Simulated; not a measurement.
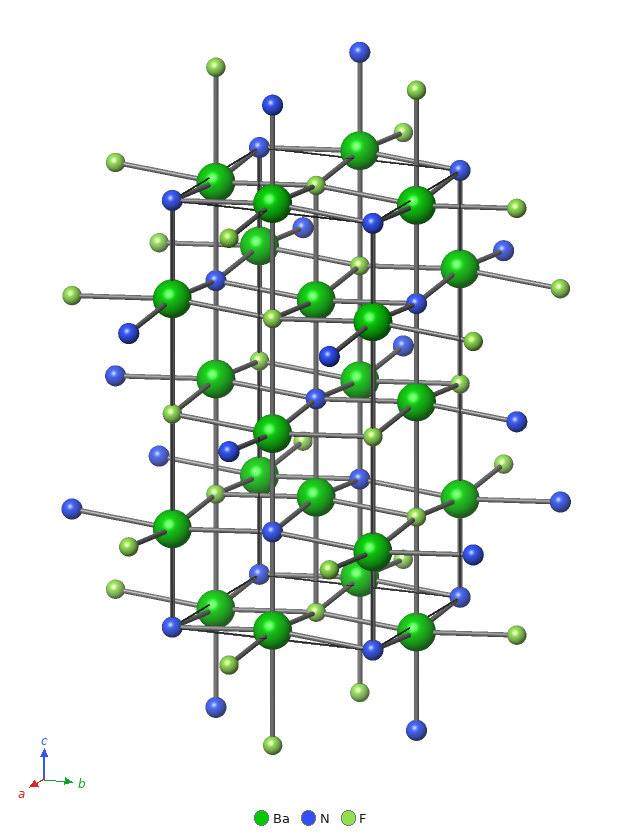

Figure: ball-and-stick view slightly off an axis. The conventional unit cell is outlined; an atom on or near a face, edge or corner is repeated at each equivalent position. A few atoms beyond the faces are included.

Ba$_{2}$NF, space group I4_1/amd (No. 141), a = 5.679 Å, b = 5.679 Å, c = 11.487 Å, α = 90.00°, β = 90.00°, γ = 90.00°. The model was built from a structure listed in the Materials Project. Earlier steps of the study, as a rule a relaxation of our own, may have changed the cell and positions, so they can lie some per cent off the listed ones. It was run through an electronic-structure code as a DFT input.

This one geometry was computed with an electronic-structure code (DFT, plane waves, PAW) at five levels of theory: PBE, r2SCAN, HSE06, PBE with spin-orbit coupling and PBE0. It was relaxed beforehand with r2SCAN.

> How does the band gap change with the level of theory?

PBE with spin-orbit coupling: a gap of 0.36 eV, indirect; PBE: a gap of 0.37 eV, indirect; r2SCAN: a gap of 0.54 eV, indirect; HSE06: a gap of 1.16 eV, indirect; PBE0: a gap of 1.84 eV, indirect.

> Collect the results in a table.

| level | cutoff (eV) | k-mesh of the run's cell | gap (eV) | pressure (GPa) |
| --- | --- | --- | --- | --- |
| PBE | 420 | 6×6×6 | 0.37 | 1.0 |
| r2SCAN | 500 | 6×6×6 | 0.54 | 0.0 |
| HSE06 | 420 | 4×4×4 | 1.16 | 0.0 |
| PBE with spin-orbit coupling | 420 | 6×6×6 | 0.36 | 1.0 |
| PBE0 | 420 | 4×4×4 | 1.84 | -0.1 |

Gaps are taken on the k-mesh, the band path or extra points of each run.

Time and hardware: 5 timed runs behind this (inputs of 8 atoms) took 17 s to 9.1 min of wall time each (median 81 s), on 4 threads of Intel Xeon at 2.5 GHz (Skylake/Cascade Lake). For example: PBE band structure, 17 s; r2SCAN single point, 24 s; HSE06 single point, 8.8 min; PBE0 single point, 9.1 min. The times give a sense of scale, and aren't a controlled comparison. The hosts were shared, and the program was a development build.
